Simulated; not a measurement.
A series of calculations on WC

**1. Relaxation**

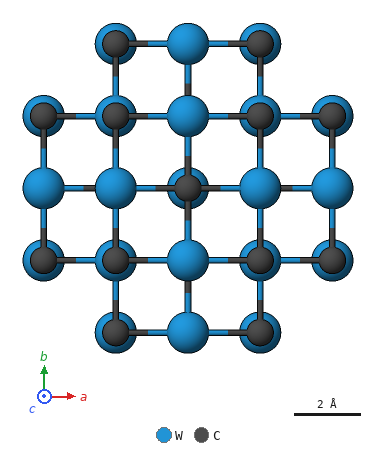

Starting structure of crystalline WC (set up in Fm-3m). The picture is a ball-and-stick view of the conventional cell (4 times the calculation's cell), seen along the c axis. Lengths and directions refer to the drawn axes.

All numbers below come from DFT r2SCAN, scalar-relativistic, plane waves, PAW.

The input:
```yaml
crystal:
  lattice:
    - [0.0, 2.192684, 2.192684]
    - [2.192684, 0.0, 2.192684]
    - [2.192684, 2.192684, 0.0]
  atoms:
    - { symbol: W, position: [0.0, 0.0, 0.0] }
    - { symbol: C, position: [0.5, 0.5, 0.5] }
basis:
  ecutwfc: 500
kpoints:
  mp_grid: { grid: [16, 16, 16] }
hamiltonian:
  xc: r2scan
scf:
  occupations: { method: gaussian, width: 0.1 }
output:
  forces: true
  stress: true
  eigenvalues: true
  write_density: true
  write_potential: true
  elf: true
  volumetric_format: npy
relax:
  adjacent_minimum: "off"
  f_tol: 0.005
  max_steps: 80
  cell: { stress_tol: 0.05 }
```

Command:
```bash
dft run input.yaml --threads 1 --pin off --max-ram 2560MiB --backend cpu --events-out ev --progress --plain --runs-dir out
```

Question: Predict the outcome.

Answer: The energy falls by 4.9 meV per cell of the calculation in 3 accepted moves (4 points after the start). All forces vanish by symmetry, so only the cell relaxes. The pressure goes from −5.22 to 0.00 GPa. The SCF was repeated once at an unchanged geometry on a basis and grid sized afresh for the cell, which shifted the energy by 0.2 meV per cell of the calculation at most. No atom moves by more than 0.005 Å relative to the cell. The drawn cell changes as follows: a = b = c 4.385 → 4.365 Å (−0.5 %); the volume changes by −1.4 %. Among the contacts that change: W1–W1 3.101 → 3.086 Å, W1–C2 2.193 → 2.182 Å. The space group stays Fm-3m (No. 225). Cost: 60 s on 1 thread of Intel(R) Xeon(R) Processor @ 2.50GHz (Skylake/Cascade Lake), with other jobs on the host, peak memory 0.45 GiB.

History of the run:

```csv
step,"E − E(0), meV/atom","pressure, GPa","volume, Å³/atom",note
0,0.00,-5.22,10.542,
1,-1.98,2.63,10.325,
2,-2.51,-0.06,10.396,
3,-2.51,0.00,10.395,
4,-2.43,0.00,10.395,"same geometry, new basis"
```

**2. Scan**

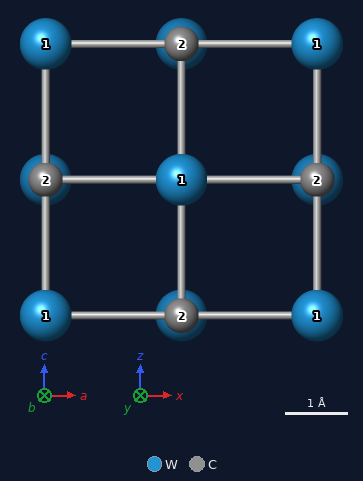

A crystal of WC (Fm-3m): the ratio of the cell's length along z to its lengths across, counted as 1 for the reference, is changed at fixed volume (a tetragonal or Bain path), with the atoms kept at their fractional coordinates. x, y and z are the Cartesian axes of the input. The picture shows the reference cell. A ball-and-stick model of the conventional cell (4 times the calculation's cell), seen along the b axis. Lengths and directions refer to the drawn axes.

These are results of an electronic-structure code, DFT r2SCAN, scalar-relativistic, plane waves, PAW, not measurements. (plane-wave cutoff 500 eV; k-point mesh 20 × 20 × 20; occupations gaussian; smearing width 0.15 eV; no spin polarisation). Energies (free energies at the smearing named) are counted from the cell as listed in its source, which wasn't relaxed.

```xyz
2
Lattice="0.0000 2.1927 2.1927 2.1927 0.0000 2.1927 2.1927 2.1927 0.0000" Properties=species:S:1:pos:R:3 pbc="T T T"
W     0.0000    0.0000    0.0000
C     2.1927    2.1927    2.1927
```

> Give the energy at each point (the relative ratio: 0.707, 0.780, 0.850, 1.000, 1.200, 1.300, 1.414).

```csv
axial ratio over its reference value,energy change (meV/atom)
0.707,2230
0.780,1030
0.850,392
1.000,0
1.200,311
1.300,612
1.414,1040
```

Of the computed points the lowest is at the relative ratio 1.00, 0 meV/atom. The end points stand at 2230 meV/atom (0.707) and 1040 meV/atom (1.414). The unrelaxed reference is under a pressure of −5.2 GPa. The distortion takes the space group from Fm-3m to I4/mmm. At the relative ratio 1.414 the cell of the drawing goes a 4.385 → 3.907 Å, b 4.385 → 3.907 Å, c 4.385 → 5.525 Å.

As a plot:

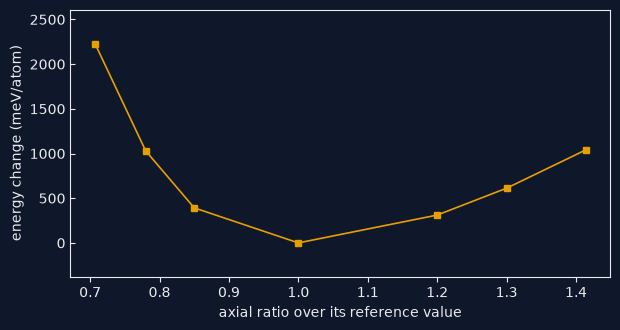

**3. Scan**

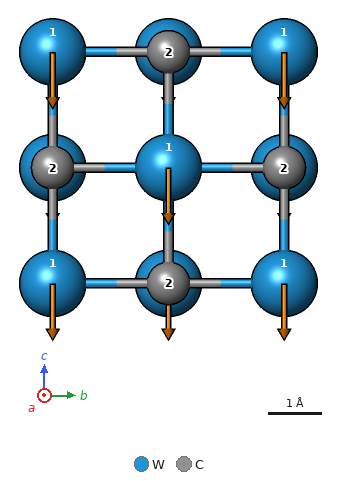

A scan of solid WC (Fm-3m): the whole W sublattice is shifted rigidly, towards the nearest copy of atom 2 (C) at 2.193 Å, all else fixed. The picture shows the reference cell. The orange arrows give the direction of positive displacement. A ball-and-stick model of the conventional cell (4 times the calculation's cell), seen along the a axis. Lengths and directions refer to the drawn axes.

All numbers below come from DFT r2SCAN, scalar-relativistic, plane waves, PAW. (plane-wave cutoff 500 eV; k-point mesh 18 × 18 × 18; occupations gaussian; smearing width 0.15 eV; no spin polarisation). Energies (free energies at the smearing named) are counted from the cell as listed in its source, which wasn't relaxed.

```
W C
1.0
     0.00000    2.19268    2.19268
     2.19268    0.00000    2.19268
     2.19268    2.19268    0.00000
W C
1 1
Direct
  0.00000 0.00000 0.00000
  0.50000 0.50000 0.50000
```

**Give the energy at each point (the displacement: −0.1000, −0.0750, −0.0500, −0.0250, 0.0000, 0.0125, 0.0250, 0.0375, 0.0500, 0.0625, 0.0750, 0.0875, 0.1000 Å).**

| displacement (Å) | ΔE (meV/cell) |
| --- | --- |
| −0.1000 | 28.2 |
| −0.0750 | 15.3 |
| −0.0500 | 6.6 |
| −0.0250 | 1.6 |
| 0.0000 | 0.0 |
| 0.0125 | 0.4 |
| 0.0250 | 1.6 |
| 0.0375 | 3.7 |
| 0.0500 | 6.6 |
| 0.0625 | 10.4 |
| 0.0750 | 15.3 |
| 0.0875 | 21.2 |
| 0.1000 | 28.2 |

Points that are alike by symmetry were computed once.

The lowest computed point lies at the displacement 0.00 Å (0.0 meV/cell). A fit over the points gives a curvature at zero of about 5.2 eV/Å² per cell. The well is symmetric. At the highest point the shortest interatomic distance is 2.09 Å, against 2.19 Å in the reference. The distortion takes the space group from Fm-3m to I4mm.

The computed profile (hollow markers are points alike by symmetry):

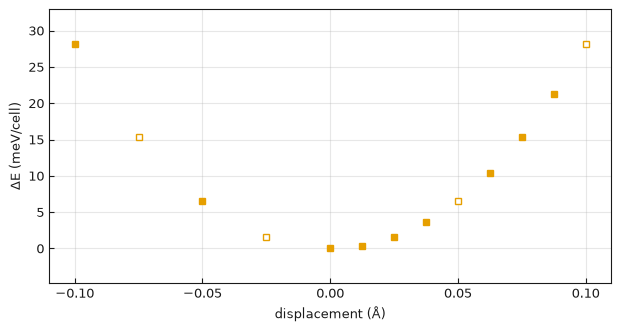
